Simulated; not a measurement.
ZrHBr

```
CELL_PARAMETERS angstrom
3.49850 0.00000 0.00000
-1.74925 3.02979 0.00000
0.00000 0.00000 10.52270
ATOMIC_POSITIONS crystal
Zr 0.33333 0.66667 0.64976
Zr 0.66667 0.33333 0.35024
H 0.33333 0.66667 0.44008
H 0.66667 0.33333 0.55992
Br 0.33333 0.66667 0.17703
Br 0.66667 0.33333 0.82297
```

Space group P-3m1; a structure from a database of computed crystals, not necessarily the ambient phase; changed on purpose from its base cell (strained and moved within a subgroup); not relaxed (largest force 1.2 eV/Å); computed pressure about −6 GPa in this cell.

Method: DFT PBEsol, scalar-relativistic, plane waves, PAW.

Q: Predict the valence pseudo-density and electron localisation function between the atoms.

A: Zr–H (2.21 Å): ρ is about 0.4 e/Å³ halfway; the ELF climbs to about 1 towards the hydrogen.
Zr–Br (2.72 Å): the density is about 0.33 e/Å³ at the midpoint; the ELF is about 0.30 at the midpoint.
The ELF has a maximum of about 0.80 in the space between the atoms, 2.0 Å from six H and Zr atoms, on no atom or two-centre bond.

Q: Does the calculation give a band gap?

A: It has no gap at the Fermi level at this level of theory.

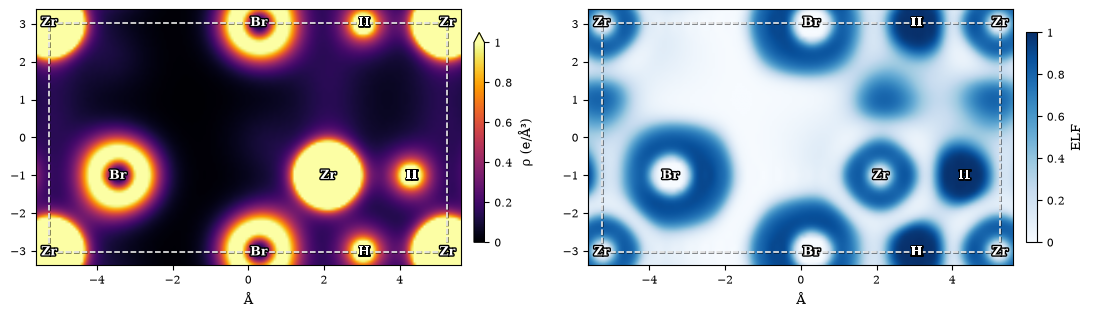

Computed valence pseudo-density and electron localisation function on the (110) plane of the conventional cell, in this order. 

Core electrons are frozen (PAW), and the valence fields are smoothed inside the atomic spheres.

Timing: the PBEsol single point behind this (6 atoms in its input) took 7.5 s (wall time) on one thread (processor not recorded). Command: `dft run input.yaml --threads 1 --pin off --max-ram 1331MiB --backend cpu --events-out ev --progress --plain --runs-dir out`. The program was a development build.
